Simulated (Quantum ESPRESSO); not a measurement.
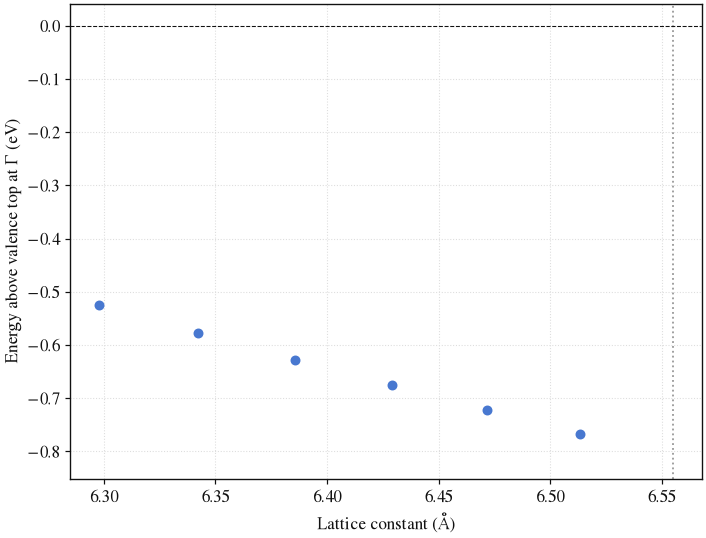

Lowest conduction level at Γ, counted from the valence-band top at Γ. A negative value at Γ means that the s-like level, then filled, lies under the p-like triplet: the bands are inverted and there is no gap. One run is left out (dotted line).

System: zincblende HgTe, space group F-43m, 2 atoms in the primitive cell. The cell is scaled uniformly. Level of theory: RGE2, PseudoDojo 0.4.1 SR PBE standard, no spin polarisation, no spin-orbit coupling, 7×7×7 k mesh, 1088 eV cutoff, Fermi-Dirac smearing of 0.05 eV; code Quantum ESPRESSO.

| cell | Γ (eV) |
| --- | --- |
| a = 6.298 Å | −0.52 |
| a = 6.342 Å | −0.58 |
| a = 6.386 Å | −0.63 |
| a = 6.429 Å | −0.68 |
| a = 6.472 Å | −0.72 |
| a = 6.514 Å | −0.77 |

Question: Estimate the values at a = 6.555 Å.

Answer: A fit through the other points against the logarithm of the volume gives −0.81 eV at Γ (a straight line). The run itself gives −0.81 eV, within 0.01 eV of the estimate.

Question: What is the deformation potential dE/d ln V?

Answer: A straight line against ln V has a slope of −2.4 eV at Γ.

The potentials were made for another functional. Spin-orbit coupling is left out, which matters for Hg and Te.

Time and hardware: 7 timed runs behind this (RGE2 single point; inputs of 2 atoms) took 25 to 29 s of wall time each (median 28 s), on one thread of Intel Xeon Platinum 8581C (Emerald Rapids). Launch command: `OMP_NUM_THREADS=1 pw.x -in pw.in > pw.out`. The hosts were shared, so the times are rough. The version of Quantum ESPRESSO was 7.5.
